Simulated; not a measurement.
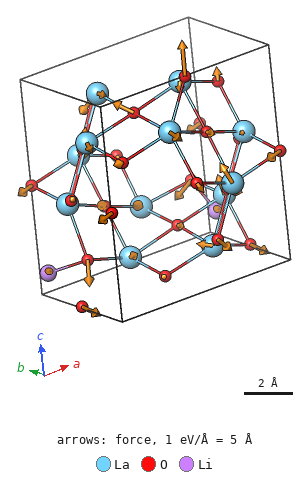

Starting geometry of a defect cell of composition LiLa12O18 (cell charge +1) with the computed forces as orange arrows. Style: ball-and-stick. Shown: the cell of the calculation, reduced to other axes, slightly off an axis. Lengths and directions refer to the drawn axes.

Theory: DFT PBE, scalar-relativistic, plane waves, PAW. Set-up: plane-wave cutoff 420 eV; k-point mesh 2 × 2 × 2; occupations gaussian; smearing width 0.02 eV; mesh shifted by (0.5, 0.5, 0.5); no spin polarisation; atoms relaxed in a fixed cell; force threshold 0.03 eV/Å; at most 40 steps.

What follows when this structure is relaxed?

It isn't relaxed: the largest force vector, on an O atom, is 0.32 eV/Å. The final displacements follow the starting forces only in part (cosine between the two patterns 0.73). The atom that moves furthest is an O atom (0.053 Å roughly along [−1 0 3]). Largest moves by element: O 0.053 Å, Li 0.039 Å, La 0.007 Å. The cell stays as it was. Among the contacts that change: La–O 2.430 → 2.470 Å, La–O 2.480 → 2.441 Å, La–Li 3.000 → 3.039 Å, La–O 2.545 → 2.513 Å. Bond angles that change, for instance: La–O–Li 113.1° → 110.9°. The energy falls by 44.7 meV per cell of the calculation in 3 accepted moves (4 points after the start). Largest force component: 0.28 eV/Å at the start, 0.0094 eV/Å at the end. The line search rejected the trial step at point 1 of the run, counted from 0.

Limits of the set-up: the cell is charged, on a uniform background, and energies carry no finite-size correction.

Run time: the PBE relaxation behind this (31 atoms in its input) took 72 s on 8 threads of Arm Neoverse V1, with a peak memory of 2.4 GiB. The command was `dft run input.yaml --threads 8 --pin off --max-ram 14336MiB --backend cpu --events-out ev --progress --plain --runs-dir out`. The host was shared, so the time is rough. The program was a development build.
